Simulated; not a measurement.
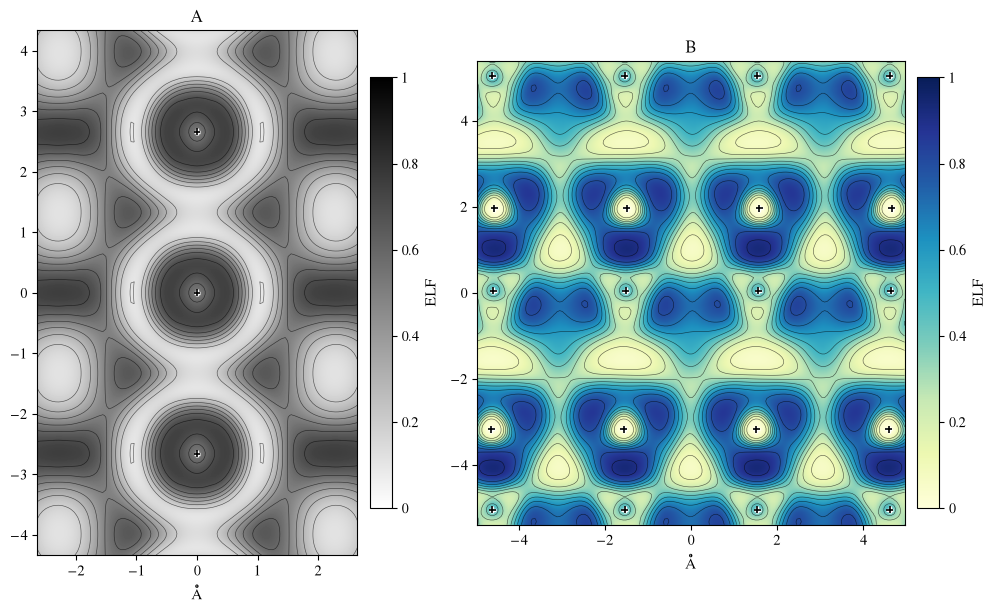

The ELF of 2 systems, each on a plane through atoms (crosses mark nuclei in the plane).

These are results of an electronic-structure code, DFT PBEsol, scalar-relativistic, plane waves, PAW, not measurements.

System 1: SiC, the (100) plane of the conventional cell. Space group P1; a point of a scan over the structure, not its minimum; a cell that goes back to a database of computed crystals (as listed there, or changed since), not necessarily the ambient phase; not relaxed (largest force 1.3 eV/Å); PAW files of the earlier set (soft_1).

System 2: Ti, the (010) plane of the conventional cell. Space group P6/mmm; a point of a scan over the structure, not its minimum; a cell that goes back to a database of computed crystals (as listed there, or changed since), not necessarily the ambient phase; computed pressure about 2 GPa in this cell; computed without spin polarisation; PAW files of the earlier set (soft_1).

```cif
data_structure
_symmetry_space_group_name_H-M 'P 1'
_symmetry_Int_Tables_number 1
_cell_length_a 4.5962
_cell_length_b 4.5962
_cell_length_c 2.6584
_cell_angle_alpha 90.000
_cell_angle_beta 90.000
_cell_angle_gamma 120.000
_cell_volume 48.63
loop_
_atom_site_label
_atom_site_type_symbol
_atom_site_fract_x
_atom_site_fract_y
_atom_site_fract_z
_atom_site_occupancy
Ti1 Ti 0.00000 0.00000 0.00000 1
Ti2 Ti 0.33333 0.66667 0.50000 1
Ti3 Ti 0.66667 0.33333 0.50000 1
```

Match each panel to its system.

Panel A is system 2, Ti: the plane holds Ti. Ti–Ti (2.66 Å): the ELF is about 0.15 at the midpoint: no localised pair shows between them. Panel B is system 1, SiC: the plane holds Si and C. Si–C (1.87 Å): the ELF peaks at about 0.95 between the atoms; a shared electron pair.

Timing: of two timed runs behind this (PBEsol single point; inputs of 3 to 8 atoms), the shorter took 3.8 s of wall time and the longer 29 s, on 2 threads of Intel Xeon 6975P-C (Granite Rapids) or Intel Xeon Platinum 8488C (Sapphire Rapids). Launch command: `dft run input.yaml --threads 2 --pin off --max-ram 4096MiB --backend cpu --events-out ev --progress --plain --runs-dir out`. The hosts were shared, so the times are rough. The program was a development build.
